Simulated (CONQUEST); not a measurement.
**Single-point calculation at one volume of an equation of state, with input and output: Ca$_{3}$SnO**

- system: Ca$_{3}$SnO (Pm-3m, 5 atoms in the cell)
- method: Kohn-Sham DFT of a periodic cell, PBEsol, PseudoDojo NC PBEsol, no spin polarisation (CONQUEST 1.3)

The structure derives from an entry of the Crystallography Open Database. It belongs to a series of runs on one base structure; here: volume scaled by 1.04.

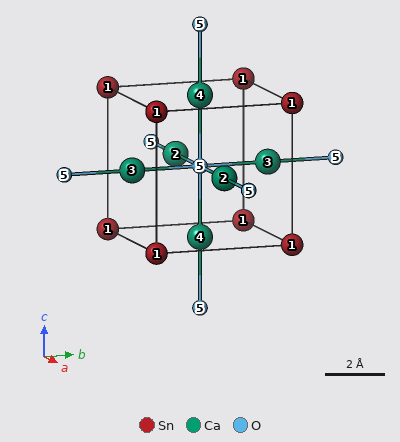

**Figure 1.** The structure (ball-and-stick view of the cell of the calculation, seen slightly off an axis; bonded neighbours outside the cell are drawn too; atoms are numbered from 1 in the order of the input).

**Key numbers**

```csv
quantity,value
outcome,converged
space group (tolerance 0.01 Å),Pm-3m (221)
electrons treated,50
free energy,−5747.9590 eV
Fermi energy,−5.819 eV
gap on the k-point mesh,none (metallic)
pressure,−3.61 GPa
largest force (length of the vector),under 0.001 eV/Å
hardware,"1 thread of Intel Xeon (Granite Rapids), 32 GiB of memory available, shared host"
wall time,2.7 min
peak memory,2.1 GiB
```

Further notes kept with the run: readDiagInfo: matrix size is a prime number 73; readDiagInfo: prime: set block_size_c = block_size_r = 1.

**Input**
```
IO.Title Ca3SnO
IO.Coordinates coords.dat
IO.FractionalAtomicCoords T
IO.Iprint 2
IO.Iprint_init 1
General.NumberOfSpecies 3
General.PseudopotentialType hamann
AtomMove.TypeOfRun static
AtomMove.FullStress T
Grid.PointsAlongX 60
Grid.PointsAlongY 60
Grid.PointsAlongZ 60
DM.SolutionMethod diagon
Diag.MPMesh T
Diag.GammaCentred T
Diag.MPMeshX 6
Diag.MPMeshY 6
Diag.MPMeshZ 6
Diag.kT 0.00183747
minE.SCTolerance 1e-6
SC.MaxIters 100
IO.AtomChargeOutput T
%block ChemicalSpeciesLabel
1 118.710 Sn
2 40.080 Ca
3 16.000 O
%endblock
```

Launch command:
```bash
OMP_NUM_THREADS=1 Conquest
```

**The program's output**
```
Simulation cell dimensions:     9.2551 a0 x     9.2551 a0 x     9.2551 a0

      Atomic coordinates (a0)
         Atom         X         Y         Z  Species
            1    0.0000    0.0000    0.0000        1
            2    0.0000    4.6276    4.6276        2
            3    4.6276    0.0000    4.6276        2
            4    4.6276    4.6276    0.0000        2
            5    4.6276    4.6276    4.6276        3

WARNING: matrix size is a prime number      73

WARNING: prime: set block_size_c = block_size_r = 1

         Monkhorst-Pack mesh:   6 x   6 x   6 gamma-centred
        This calculation includes non-local pseudopotentials,
         with a maximum core radius of      9.72104605

    Job title: Ca3SnO
    Job to be run: static calculation

    Ground state search:
      Support functions represented with PAO basis
      1:1 PAO to SF mapping
      Non-spin-polarised electrons
      Solving for the K matrix using diagonalisation
      Using Fermi-Dirac smearing

    Integration grid size:     60 x   60 x   60

    Integration grid spacing:  0.154 a0 x 0.154 a0 x 0.154 a0

    Number of species:  3
    --------------------------------------------------------
    |   #  mass (au)  Charge (e)  SF Rad (a0)  NSF  Label  |
    --------------------------------------------------------
    |   1    118.710      14.000        7.713   18  Sn     |
    |   2     40.080      10.000       10.026   14  Ca     |
    |   3     16.000       6.000        5.090   13  O      |
    --------------------------------------------------------
          SCF tolerance:                 0.00000100
          SCF iterations:               100

    LibXC version:  6. 2. 2
    Using the GGA functional Perdew, Burke & Ernzerhof SOL
    Using the GGA functional Perdew, Burke & Ernzerhof SOL

           radial cut-off to be used is taken to be max PAO cut-off radius for this species:    7.493784

           greatest ang. mom. for making density from PAOs:  2

           radial cut-off to be used is taken to be max PAO cut-off radius for this species:    9.721046

           greatest ang. mom. for making density from PAOs:  2

           radial cut-off to be used is taken to be max PAO cut-off radius for this species:    4.856058

           greatest ang. mom. for making density from PAOs:  2
    Minimum blocs/proc is     3375. Maximum blocs/proc is     3375
    set_atom_dens: In set_atomic_density, electrons :      50.000000000000
 matrix_size & matrix_size_padH =           73          73

    Screened ion int: energy:    -155.861666006221 Ha

    new_SC_potl: Starting.  Tolerance:  0.10000E-05

    PulayMixSC: Starting Pulay mixing, A_up =  0.500 A_dn =  0.500
    PulayMixSC: Spin non-polarised calculation.
          Harris-Foulkes Energy            :      -211.293206442639871 Ha
          GroundState Energy (E-(1/2)TS)   :      -211.293243419153043 Ha
          Free Energy (E-TS)               :      -211.293280395666216 Ha
          DFT Total Energy                 :      -211.100755791257626 Ha
          Total number of electrons        :        49.999999999999730
    PulayMixSC: Pulay iteration     1 residual:              0.37086E-02
          Harris-Foulkes Energy            :      -211.274862058916369 Ha
          GroundState Energy (E-(1/2)TS)   :      -211.274897325920477 Ha
          Free Energy (E-TS)               :      -211.274932592924586 Ha
          DFT Total Energy                 :      -211.083829848240555 Ha
          Total number of electrons        :        50.000055756254092
    PulayMixSC: Pulay iteration     2 residual:              0.45335E-02
          Harris-Foulkes Energy            :      -211.234095687884150 Ha
          GroundState Energy (E-(1/2)TS)   :      -211.234134317551167 Ha
          Free Energy (E-TS)               :      -211.234172947218156 Ha
          DFT Total Energy                 :      -211.233316075644638 Ha
          Total number of electrons        :        50.000065927777044
    PulayMixSC: Pulay iteration     3 residual:              0.68593E-03
          Harris-Foulkes Energy            :      -211.234925069045602 Ha
          GroundState Energy (E-(1/2)TS)   :      -211.234963598047472 Ha
          Free Energy (E-TS)               :      -211.235002127049341 Ha
          DFT Total Energy                 :      -211.229034188739433 Ha
          Total number of electrons        :        50.000105590801326
    PulayMixSC: Pulay iteration     4 residual:              0.70908E-03
          Harris-Foulkes Energy            :      -211.233523657979163 Ha
          GroundState Energy (E-(1/2)TS)   :      -211.233562732743366 Ha
          Free Energy (E-TS)               :      -211.233601807507569 Ha
          DFT Total Energy                 :      -211.233513897980288 Ha
          Total number of electrons        :        50.000105399652846
    PulayMixSC: Pulay iteration     5 residual:              0.26029E-04
          Harris-Foulkes Energy            :      -211.233522726737277 Ha
          GroundState Energy (E-(1/2)TS)   :      -211.233561802201734 Ha
          Free Energy (E-TS)               :      -211.233600877666191 Ha
          DFT Total Energy                 :      -211.233510016921997 Ha
          Total number of electrons        :        50.000105481183347
    PulayMixSC: Pulay iteration     6 residual:              0.35610E-04
          Harris-Foulkes Energy            :      -211.233519948099428 Ha
          GroundState Energy (E-(1/2)TS)   :      -211.233559016927643 Ha
          Free Energy (E-TS)               :      -211.233598085755858 Ha
          DFT Total Energy                 :      -211.233518334487627 Ha
          Total number of electrons        :        50.000105435387866
    PulayMixSC: Pulay iteration     7 residual:              0.11661E-04
          Harris-Foulkes Energy            :      -211.233520173366628 Ha
          GroundState Energy (E-(1/2)TS)   :      -211.233559243085466 Ha
          Free Energy (E-TS)               :      -211.233598312804304 Ha
          DFT Total Energy                 :      -211.233520171526834 Ha
          Total number of electrons        :        50.000105017471341
    PulayMixSC: Pulay iteration     8 residual:              0.54603E-06
    PulayMixSC: Reached SCF tolerance of  0.54603E-06 after      8 iterations
      | Number of electrons      =        50.000105
      |* band energy as 2Tr[K.H] =       -45.443486566687731 Ha
      |  screened ion-ion energy =      -155.861666006220645 Ha
      |  Ha correction           =        -0.160781310686361 Ha
      |  XC correction           =        -9.767591777204238 Ha
      | GS Energy as E-(1/2)TS   =      -211.233559243085466 Ha
      | Free Energy as E-TS      =      -211.233598312804304 Ha
      |* Harris-Foulkes energy   =      -211.233520173366628 Ha
      |* DFT total energy        =      -211.233520171526834 Ha
      |  estimated accuracy      =        -0.000000001839794 Ha

    force: Forces on atoms (Ha/a0)
    force:  Atom   X              Y              Z
    force:     1  -0.0000000000  -0.0000000000  -0.0000000000
    force:     2  -0.0000000000  -0.0000000000  -0.0000000000
    force:     3  -0.0000000000   0.0000000000  -0.0000000000
    force:     4  -0.0000000000   0.0000000000   0.0000000000
    force:     5  -0.0000000000  -0.0000000000   0.0000000000

    force: Maximum force :        0.00000000(Ha/a0) on atom         4 in z direction
    force: Force Residual:        0.00000000 Ha/a0
    force: Total stress:          3.61085270     0.00000000     0.00000000 GPa
                             0.00000000     3.61085270     0.00000000
                             0.00000000     0.00000000     3.61085270
    force: Average pressure:     -3.61085270 GPa

    force: Finished force
    get_E_and_F: Change in energy during last step of electronic optimisation: -0.22527E-06

    BIBLIOGRAPHY: Please consider citing the following references in the conquest.bib file

    CONQUEST:         Bowler2002pt, Miyazaki2004, Nakata2020
    Basis:            Bowler2019
    DM:               Bowler:2006xr
    Pseudopotentials: Hamann2013, Bowler2019
    XC references from LibXC:

    Warnings written to file Conquest_warnings; please check
```

**File coords.dat**
```
    9.2551463993     0.0000000000     0.0000000000
    0.0000000000     9.2551463993     0.0000000000
    0.0000000000     0.0000000000     9.2551463993
5
  0.0000000000   0.0000000000   0.0000000000 1 T T T
  0.0000000000   0.5000000000   0.5000000000 2 T T T
  0.5000000000   0.0000000000   0.5000000000 2 T T T
  0.5000000000   0.5000000000   0.0000000000 2 T T T
  0.5000000000   0.5000000000   0.5000000000 3 T T T
```

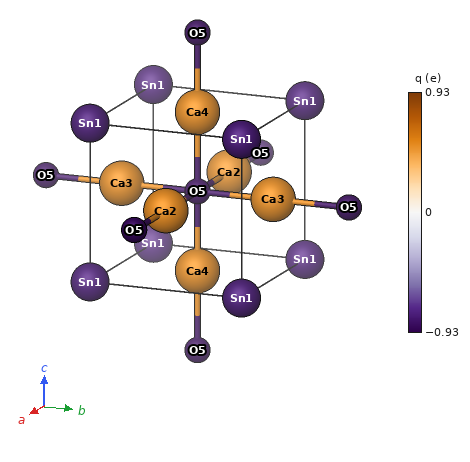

**Figure 2.** Mulliken charges, as the colour of each atom (ball-and-stick view of the cell of the calculation, seen slightly off an axis; bonded neighbours outside the cell are drawn too; atoms are numbered from 1 in the order of the input). By element: Sn −0.81, Ca +0.57 and O −0.89 e.
